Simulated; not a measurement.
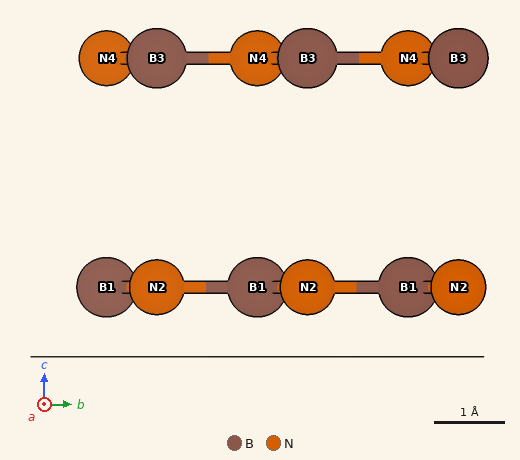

A slab of composition BN, before the constrained relaxation. A ball-and-stick model of the 3 × 3 repeat of the cell, outlined in the plane, without the vacuum, seen along the a axis.

Case: bilayer, upper layer turned by 180 degrees and shifted by (0.333, 0.333).

The calculation used DFT PBE+D3(BJ), scalar-relativistic, plane waves, PAW.

Input file:
```yaml
crystal:
  lattice:
    - [2.5087542034, 0.0014369843, 0.0]
    - [1.2531178291, 2.173371902, 0.0]
    - [0.0, 0.0, 32.6]
  atoms:
    - { symbol: B, position: [0.4999824924, 0.4999824924, 0.4493865031] }
    - { symbol: "N", position: [0.8333175176, 0.8333175176, 0.4493865031] }
    - { symbol: B, position: [0.833350841, 0.833350841, 0.5506134969] }
    - { symbol: "N", position: [0.5000158157, 0.5000158157, 0.5506134969] }
  periodic: [true, true, false]
basis:
  ecutwfc: 420
kpoints:
  mp_grid: { grid: [10, 10, 1] }
  band_path:
    path:
      - [0, 0, 0]
      - [0.5, 0, 0]
      - [0.6666666666667, 0.3333333333333, 0]
      - [0, 0, 0]
    npoints: 8
hamiltonian:
  xc: pbe
  dispersion: d3bj
scf:
  occupations: { method: gaussian, width: 0.02 }
output:
  forces: true
  stress: true
  eigenvalues: true
  write_density: true
  write_potential: true
  elf: true
  volumetric_format: npy
relax:
  adjacent_minimum: "off"
  f_tol: 0.01
  max_steps: 50
  constraints: [{ sites: [0, 2], fix: xy }]
```

Run as
```bash
dft run input.yaml --threads 1 --pin off --max-ram 3072MiB --backend cpu --events-out ev --progress --plain --runs-dir out
```

### Where does the constrained relaxation end?

The largest moves relative to the structure's centre, 0.034 Å, are those of N2 and N4. N4 goes along the normal (+c). By element the largest moves are N 0.034 Å, B 0.033 Å. The cell stays as it was. The energy falls by 0.5 meV per cell of the calculation in 1 accepted move (2 points after the start). Largest force component: 0.033 eV/Å at the start, 0.0048 eV/Å at the end. The line search rejected the trial step at point 1 of the run, counted from 0.

History of the run:

```csv
step,"E − E(0), meV/atom","largest force component, eV/Å",note
0,0.00,0.0330,
1,0.23,0.0304,rejected
2,-0.11,0.0048,
```

Cost: the PBE+D3(BJ) relaxation behind this (4 atoms in its input) took 37 s (wall time) on one thread (processor not recorded). The program was a development build.
